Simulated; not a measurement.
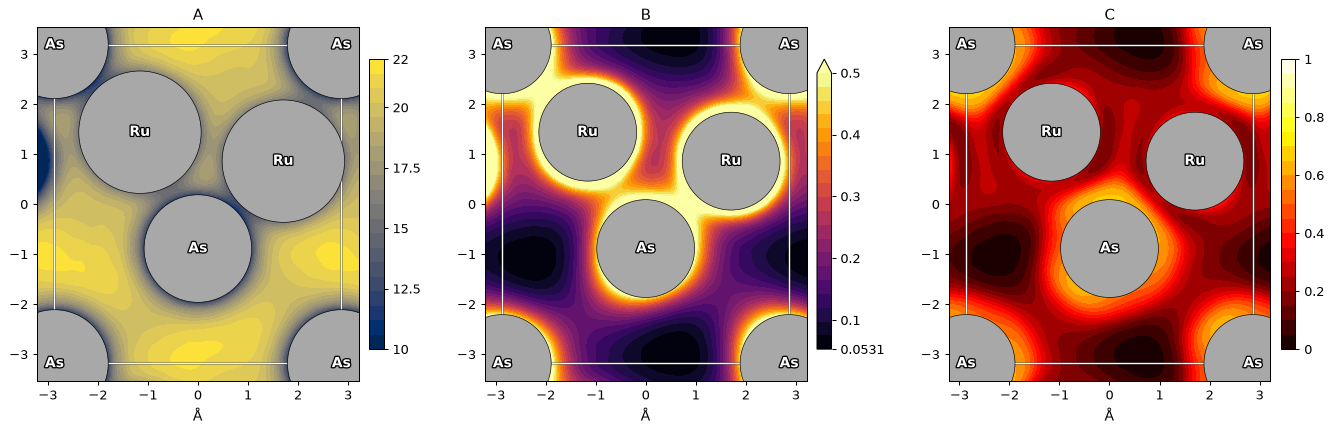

AsRu: 3 fields on the (010) plane of the conventional cell, with unlabelled colour scales. Grey discs cover the atomic cores.

Space group Pnma; a structure from a database of computed crystals, not necessarily the ambient phase; the SCF solution may not be the lowest one; the program warned that another magnetic order may lie lower; spin-polarised.

Level of theory: DFT r2SCAN, scalar-relativistic, plane waves, PAW.

```cif
data_structure
_symmetry_space_group_name_H-M 'P 1'
_symmetry_Int_Tables_number 1
_cell_length_a 5.7315
_cell_length_b 3.3428
_cell_length_c 6.3687
_cell_angle_alpha 90.000
_cell_angle_beta 90.000
_cell_angle_gamma 90.000
_cell_volume 122.02
loop_
_atom_site_label
_atom_site_type_symbol
_atom_site_fract_x
_atom_site_fract_y
_atom_site_fract_z
_atom_site_occupancy
As1 As 0.69649 0.25000 0.06971 1
As2 As 0.30351 0.75000 0.93029 1
As3 As 0.19649 0.25000 0.43029 1
As4 As 0.80351 0.75000 0.56971 1
Ru1 Ru 0.49454 0.25000 0.70460 1
Ru2 Ru 0.50546 0.75000 0.29540 1
Ru3 Ru 0.99454 0.25000 0.79540 1
Ru4 Ru 0.00546 0.75000 0.20460 1
```

### Which field does each panel show? The fields are: electron localisation function, electrostatic potential energy of an electron and valence pseudo-density.

Panel A: electrostatic potential energy of an electron (low next to the atoms, rising into the space between them). Panel B: valence pseudo-density. Panel C: electron localisation function. From the grid: As–Ru (2.44 Å): ρ at the midpoint is about 0.55 e/Å³; the ELF is about 0.40 at the midpoint. As–Ru (2.60 Å): the density is about 0.44 e/Å³ at the midpoint; the ELF is about 0.40 at the midpoint.

The r2SCAN relaxation behind this (8 atoms in its input) took 5.9 min (wall time) on 2 threads of virtual AMD Turin (Zen 5), with a peak memory of 2.5 GiB. The command was `dft run input.yaml --threads 2 --pin off --max-ram 5120MiB --backend cpu --events-out ev --progress --plain --runs-dir out`. The host was shared, and the program was a development build.
